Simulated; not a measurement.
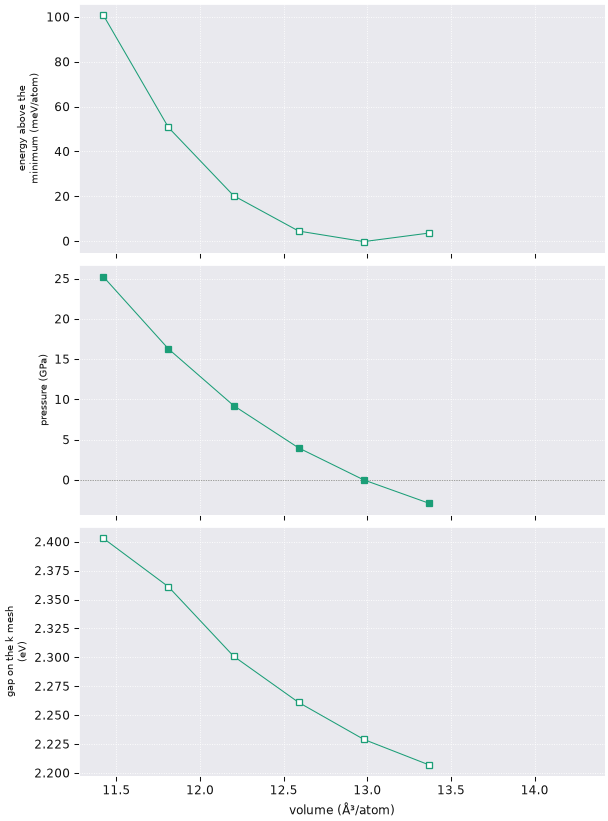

The picture above shows the energy above the minimum, pressure and gap on the k mesh against volume for BaTiO₃, space group P4mm (No. 99).

Structure:
```
Ba Ti O
1.0
     3.97224    0.00000    0.00000
     0.00000    3.97224    0.00000
     0.00000    0.00000    4.11276
Ba Ti O
1 1 3
Direct
  0.00000 0.00000 0.99559
  0.50000 0.50000 0.47749
  0.50000 0.50000 0.03460
  0.50000 0.00000 0.51766
  0.00000 0.50000 0.51766
```

Computed with an electronic-structure code: third-order Birch-Murnaghan fit to density functional energies at scaled volumes of the given relaxed cell, shape and atoms relaxed at each volume; energies count from the fitted minimum; plane waves with PAW datasets, Γ-centred k mesh. Level: r2SCAN, no spin polarisation.

wave cutoff 500 eV; k mesh 8×8×8; occupations Gaussian; smearing width 0.02 eV.

The points at volume 13.758 Å³/atom and 14.277 Å³/atom are left out of the plot. What values does the calculation give there?

```csv
volume (Å³/atom),energy above the minimum (meV/atom),pressure (GPa),gap on the k mesh (eV)
13.758,13.1,-4.83,2.198
14.277,31.0,-6.01,2.215
```

Keep in mind: pressure derivative unusual.

Wall-clock times with 5 atoms in the input, where recorded: r2SCAN fixed-volume relaxation (6 runs), 44 to 99 s each; r2SCAN cell relaxation, 62 s. They ran on 2 threads of Arm Neoverse V2 or Intel Xeon 6975P-C (Granite Rapids). The times give a sense of scale, and aren't a controlled comparison. The hosts were shared, so the times are rough. The program was a development build.
